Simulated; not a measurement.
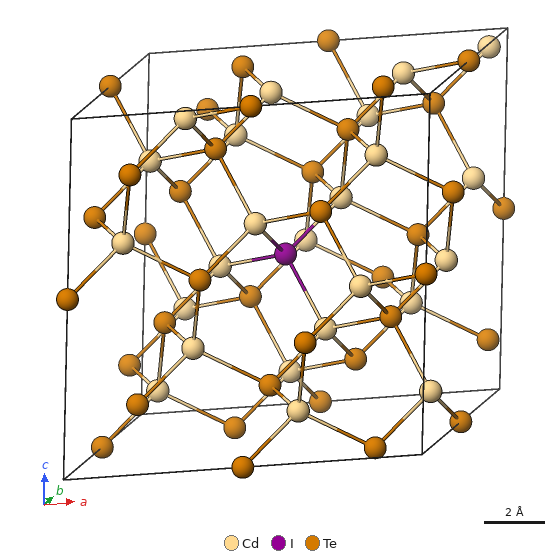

The crystal in a ball-and-stick representation, seen slightly off an axis. Thin lines show the supercell, with boundary atoms drawn in all their periodic places. The host is CdTe, in a cell of 48 sites, and the cell is neutral.

### Name the defect and give its surroundings.

Iodine on a tellurium site (a substitutional impurity). It is bonded to four Cd in a tetrahedral arrangement at about 2.9 Å.

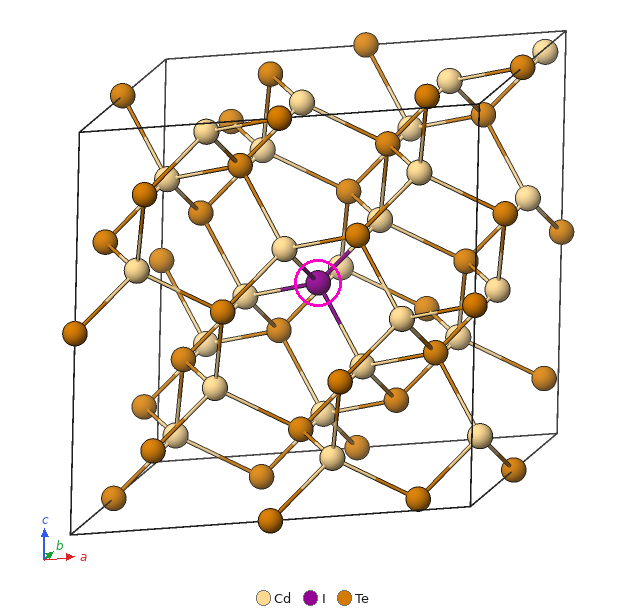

The same cell with a ring at the defect's site.

It derives from a structure listed in the Materials Project, repeated into a supercell with a point defect put in. Earlier steps of the study, as a rule a relaxation of our own, may have changed the cell and positions, so they can lie some per cent off the listed ones. It was set up as input for a calculation with the program.

Time and hardware: the PBE relaxation behind this (48 atoms in its input) was stopped at its time limit after 23 min of wall time on 4 threads of Arm Neoverse V1, with a peak memory of 5.7 GiB. The machine was shared, so the time is rough. The program was a development build.
